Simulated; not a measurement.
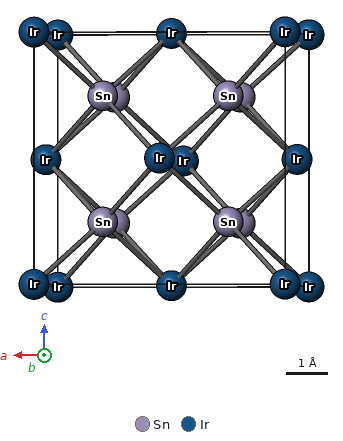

Normal modes of crystalline Sn$_{2}$Ir, space group Fm-3m (No. 225), at the zone centre. Style: ball-and-stick. Shown: the conventional cell (4 times the calculation's cell), from a free direction. Lengths and directions refer to the drawn axes.

Method: DFT LDA, scalar-relativistic, plane waves, PAW. (plane-wave cutoff 420 eV; k-point mesh 12 × 12 × 12; occupations fermi dirac; smearing width 0.15 eV; no spin polarisation)

The frequencies depend somewhat on the k-mesh and the smearing.

Question: Which optical modes does it have, at what frequencies, and is it stable there?

Answer: The calculation's cell holds 3 atoms, so there are 6 optical modes, in 2 levels. The optical modes span T₁u + T₂g. No level is unstable.

| level | symmetry | frequency (cm⁻¹) | activity |
| --- | --- | --- | --- |
| 1 | T₁u | 147 | infrared-active |
| 2 | T₂g | 151 | Raman-active |

In this calculation the crystal has no gap, so free carriers would screen its infrared response.

The displacement patterns (one member of each degenerate set):

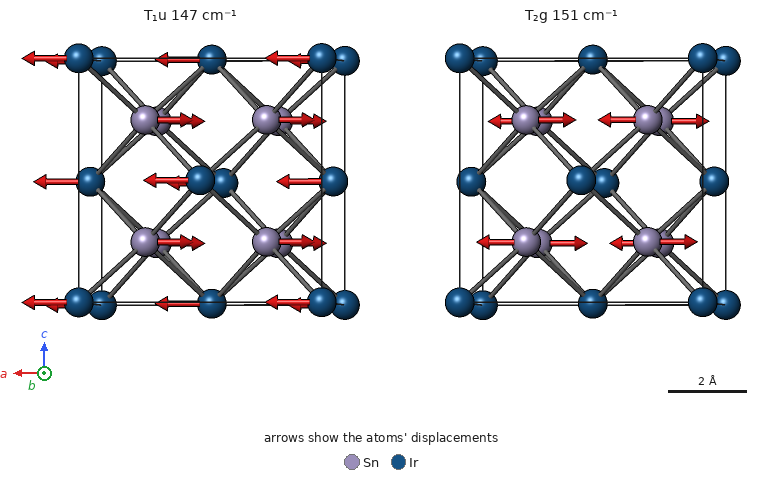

Cost: a run of the LDA phonon calculation behind this took 80 s on one thread of Arm Neoverse V2, with a peak memory of 1.1 GiB. Launch command: `dft run input.yaml --threads 1 --pin off --max-ram 3072MiB --backend cpu --events-out ev --progress --plain --runs-dir out`. The host was shared, so the time is rough. The program was a development build.
